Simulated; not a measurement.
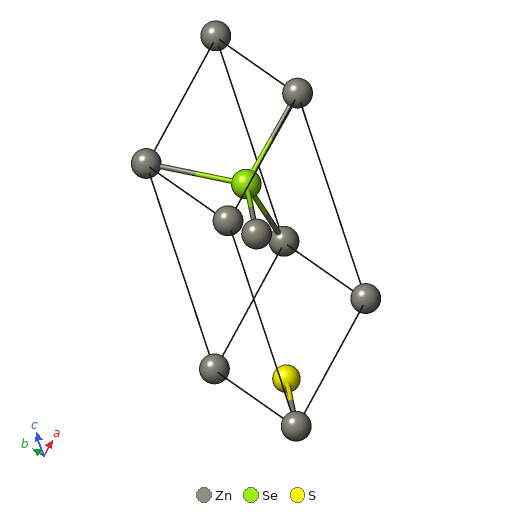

System: Zn₂SeS, space group R3m (No. 160). The picture shows the cell.

Starting cell:
```xyz
4
Lattice="1.9422 1.1213 6.3507 -1.9422 1.1213 6.3507 0.0000 -2.2426 6.3507" Properties=species:S:1:pos:R:3 pbc="T T T"
Zn    0.0000    0.0000    0.0747
Zn    0.0000    0.0000    9.4548
Se    0.0000    0.0000   11.8951
S     0.0000    0.0000    2.3906
```

Method: Born effective charges by linear response at the zone centre, in units of the proton charge, Cartesian axes of the given cell; DFT, PBEsol, plane waves, PAW. Level: PBEsol, no spin polarisation.

periodic directions 3; potentials PAW; wave cutoff 420 eV; k mesh 6×6×6.

Predict the mean Born effective charge of each atom. The cases: Zn 1; Zn 2; Se; S.

The largest in size is that of S, −2.09 e, and the charges add up to 0.00 e. The diagonal components of each atom differ by at most 0.07 e.

| atom | mean Born effective charge (e) | Born charge xx (e) | Born charge zz (e) |
| --- | --- | --- | --- |
| Zn 1 | 1.94 | 1.962 | 1.908 |
| Zn 2 | 2.03 | 2.007 | 2.078 |
| Se | −1.88 | −1.888 | −1.876 |
| S | −2.09 | −2.081 | −2.110 |

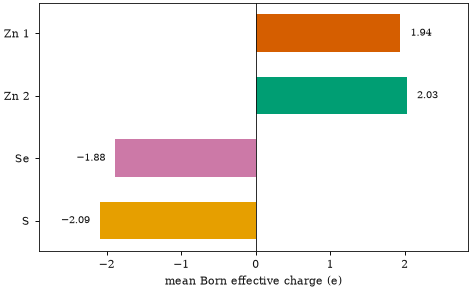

Keep in mind: response not fully shown to be converged on the k mesh.

Time and hardware: the PBEsol phonon run behind this took 6.8 min of wall time on 2 threads of Arm Neoverse N1, with a peak memory of 1.2 GiB. Command: `dft run input.yaml --threads 2 --pin off --max-ram 2211MiB --backend cpu --events-out ev --progress --plain --runs-dir out`. The host was shared, and the program was a development build.
